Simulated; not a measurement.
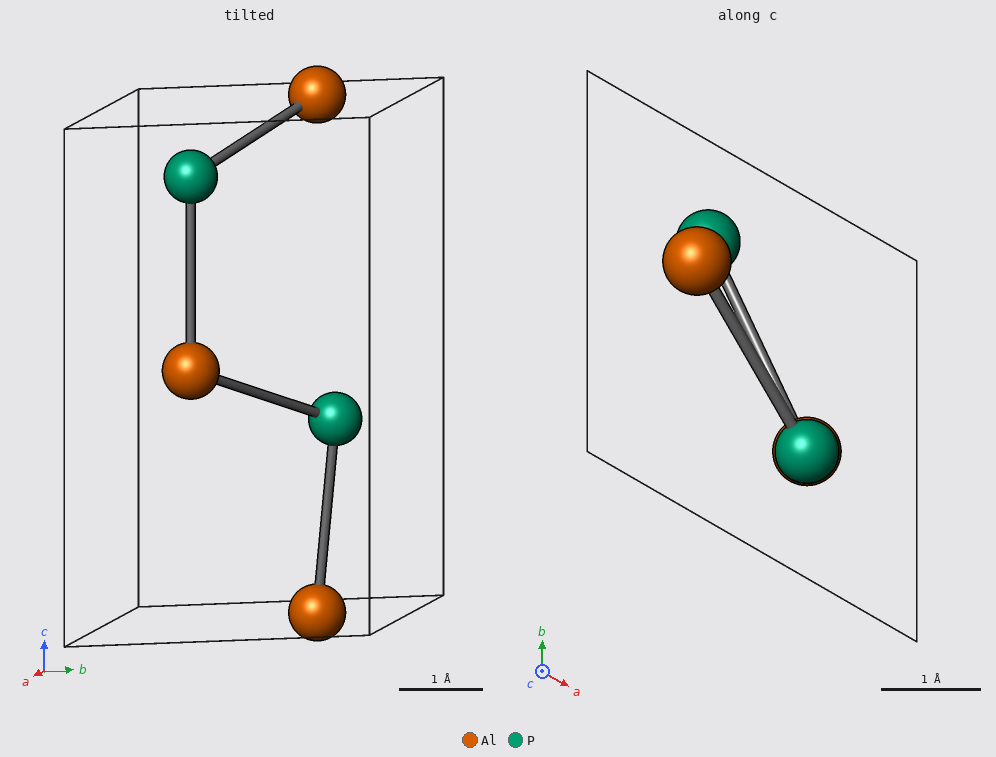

The image is a ball-and-stick drawing of a crystal, viewed slightly off an axis and along the c axis. One simulation cell is framed, with atoms on its boundary repeated.

Input for the calculation:
```yaml
crystal:
  lattice:
    - [3.8634827889, 0.0, 0.0]
    - [-1.9317413945, 3.3458742423, 0.0]
    - [0.0, 0.0, 6.34144315]
  atoms:
    - { symbol: Al, position: [0.33333333, 0.66666667, 6.9e-05] }
    - { symbol: Al, position: [0.66666667, 0.33333333, 0.500069] }
    - { symbol: P, position: [0.3669568292, 0.7339136685, 0.374931] }
    - { symbol: P, position: [0.66666667, 0.33333333, 0.874931] }
basis:
  ecutwfc: 420
kpoints:
  mp_grid: { grid: [9, 9, 4] }
hamiltonian:
  xc: pbesol
scf:
  occupations: { method: gaussian, width: 0.02 }
output:
  forces: true
  stress: true
  eigenvalues: true
```
Run as:
```sh
dft run input.yaml --threads 1 --pin off --max-ram 1331MiB --backend cpu --events-out ev --progress --plain --runs-dir out
```

Setup: DFT PBEsol, scalar-relativistic, plane waves, PAW; a kinetic-energy cutoff of 420 eV, k-points on a 9×9×4 grid, Gaussian smearing of 0.02 eV, no spin polarisation.

**Is it conducting or gapped at this level?**

A semiconductor at this level, with a gap of 1.63 eV on the k-mesh (the true edges may lie between mesh points, so the gap can be somewhat smaller).

**What pressure does the calculation give for this cell?**

The computed pressure is 1.0 GPa (compressed: it would expand). The stress isn't hydrostatic: its largest component is 5.5 GPa in size.

The structure was taken from a structure listed in the Materials Project. The cell was then strained or its atoms displaced on purpose. It went into a calculation with the program.

At this level of theory the cell isn't at rest (force components up to 3.0 eV/Å), so its distances can differ from those at equilibrium, the more so the softer the solid.

Run time: the PBEsol single point behind this (4 atoms in its input) needed 54 s (wall time) on one thread (processor not recorded). The program was a development build.
